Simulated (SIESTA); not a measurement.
## A series of single points on ZnS

System: ZnS (8 atoms in the cell).
Method: Kohn-Sham DFT of a periodic cell, PBEsol, PseudoDojo 0.4 standard, converted to PSML, no spin polarisation (SIESTA 5.4.2).

The 7 runs differ only in the geometry, by an even scaling of the cell at fixed fractional positions. The structure derives from an entry of the Crystallography Open Database.

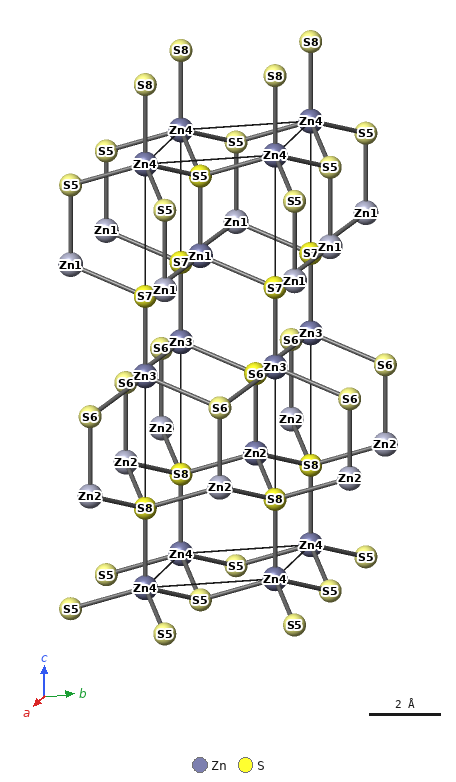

Figure 1. The structure of run 4 (ball-and-stick view of the cell of the calculation, seen slightly off an axis; neighbours outside the cell are drawn fainter; atoms are numbered from 1 in the order of the input).

### Input of run 4
```
SystemName                      ZnS
SystemLabel                     ZnS
NumberOfSpecies                 2
NumberOfAtoms                   8
%block ChemicalSpeciesLabel
  1  30 Zn
  2  16 S
%endblock ChemicalSpeciesLabel

LatticeConstant                 1.0 Ang
%block LatticeVectors
     3.8227000000     0.0000000000     0.0000000000
    -1.9113500000     3.3105553110     0.0000000000
     0.0000000000     0.0000000000    12.5200000000
%endblock LatticeVectors
AtomicCoordinatesFormat         Fractional
%block AtomicCoordinatesAndAtomicSpecies
     0.6666666667     0.3333333333     0.7500000000  1  Zn
     0.3333333333     0.6666666667     0.2500000000  1  Zn
     0.0000000000     0.0000000000     0.5000000000  1  Zn
     0.0000000000     0.0000000000     0.0000000000  1  Zn
     0.6666666667     0.3333333333     0.9375000000  2  S
     0.3333333333     0.6666666667     0.4375000000  2  S
     0.0000000000     0.0000000000     0.6875000000  2  S
     0.0000000000     0.0000000000     0.1875000000  2  S
%endblock AtomicCoordinatesAndAtomicSpecies

%block kgrid.MonkhorstPack
    6   0   0  0.0
    0   6   0  0.0
    0   0   2  0.0
%endblock kgrid.MonkhorstPack
XC.Functional                   GGA
XC.Authors                      PBEsol
PAO.BasisSize                   DZP
PAO.EnergyShift                 0.003 Ry
Mesh.Cutoff                     800 Ry
OccupationFunction              FD
ElectronicTemperature           0.05 eV
MaxSCFIterations                120
SCF.MustConverge                false
SCF.Mixer.Method                Pulay
SCF.Mixer.Weight                0.25
SCF.Mixer.History               8
SCF.DM.Tolerance                5.0e-05
SCF.H.Tolerance                 1.0e-03 eV
WriteForces                     true
Charge.Mulliken                 end
%block PAO.Basis
  Zn 5
  n=3 0 2
    2.276 0.000
  n=4 0 2
    6.317 0.000
  n=3 1 2
    2.537 0.000
  n=4 1 1
    6.317
  n=3 2 2
    4.164 0.000
%endblock PAO.Basis
```

Command:
```bash
siesta < ZnS.fdf > ZnS.out 2>&1
```

Run 5 differs from it as follows:
```diff
-     3.8227000000     0.0000000000     0.0000000000
-    -1.9113500000     3.3105553110     0.0000000000
-     0.0000000000     0.0000000000    12.5200000000
+     3.8480166318     0.0000000000     0.0000000000
+    -1.9240083159     3.3324801573     0.0000000000
+     0.0000000000     0.0000000000    12.6029163237
```

### Results, with one run withheld

| run | volume per atom (Å³) | free energy per atom, from the lowest run given (meV) | pressure (GPa) | gap on the mesh (eV) |
| --- | --- | --- | --- | --- |
| 1 | 18.617 | 9.04 | 3.80 | 2.73 |
| 2 | 19.013 | 2.06 | 1.77 | 2.61 |
| 3 | 19.409 | 0.00 | 0.03 | 2.49 |
| 4 | 19.805 | 1.80 | −1.45 | 2.38 |
| 5 | 20.202 | ? | ? | ? |
| 6 | 20.598 | 15.52 | −4.05 | 2.16 |
| 7 | 20.994 | 27.02 | −5.21 | 2.06 |

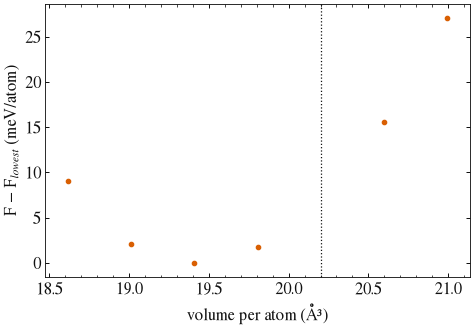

Figure 2. Free energy per atom of the runs given; the dotted line marks run 5.

Estimate the energy of run 5 from the others.

A cubic polynomial in V^(−2/3) (the Birch–Murnaghan form), fitted to the 6 runs given, misses them by at most 0.13 meV per atom. With x = V^(−2/3) − 0.13705 Å⁻², it reads F = 0.94966 − 1507.8 x + 5.5913e+05 x² + 1.8328e+06 x³ (meV per atom). At run 5 it gives 7.09 meV per atom, and the run itself gives 7.06. The slope of the fit gives a pressure −dF/dV of −2.84 GPa there, and the run prints −2.78 GPa. The two needn't agree exactly: the fit is approximate, and the printed stress carries an error of its own. The fit has its minimum at 19.424 Å³ per atom, where V d²F/dV² gives 79.5 GPa. Cell shape and fractional positions are held, so this is the stiffness under even scaling; the relaxed bulk modulus wasn't computed. The gap on the mesh goes, without turning, from 2.73 eV in run 1 to 2.06 eV in run 7; run 5 has 2.26 eV. These are gaps of this functional on this mesh, which can miss the band edges; they aren't the measured gap.

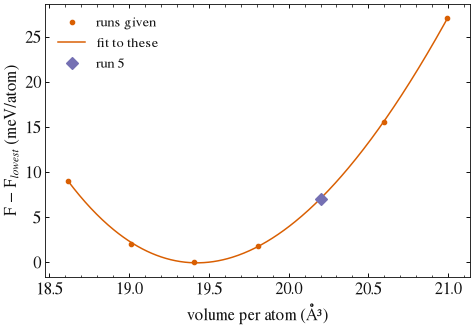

Figure 3. The fit and the withheld run.

### Some lines of the output (run 5)
```
[...]
outcell: Cell volume (Ang**3)        :    161.6127
stepf: Fermi-Dirac step function
siesta: Etot    =    -23893.587447
siesta: FreeEng =    -23893.587588
        iscf     Eharris(eV)        E_KS(eV)     FreeEng(eV)     dDmax    Ef(eV) dHmax(eV)
siesta: E_KS(eV) =           -23940.9793
siesta: E_KS - E_eggbox =    -23940.9793
siesta: Etot    =    -23940.979274
siesta: FreeEng =    -23940.979274
siesta:         Fermi =      -3.030100
siesta: Cell volume =        161.612730 Ang**3
    Orbital volume contribution        =           4.448508 eV
```

Notes: Points of doubt noted for this run: mulliken charges of long orbitals; valence orbitals made in semicore potential. With a small basis of atomic orbitals these values can differ much from converged plane-wave results.

Timing: 7 timed runs behind this (PBEsol single point; inputs of 8 atoms) took 39 to 47 s of wall time each (median 42 s), on one thread of AMD EPYC 9R45 (Zen 5). The hosts were shared with other jobs.
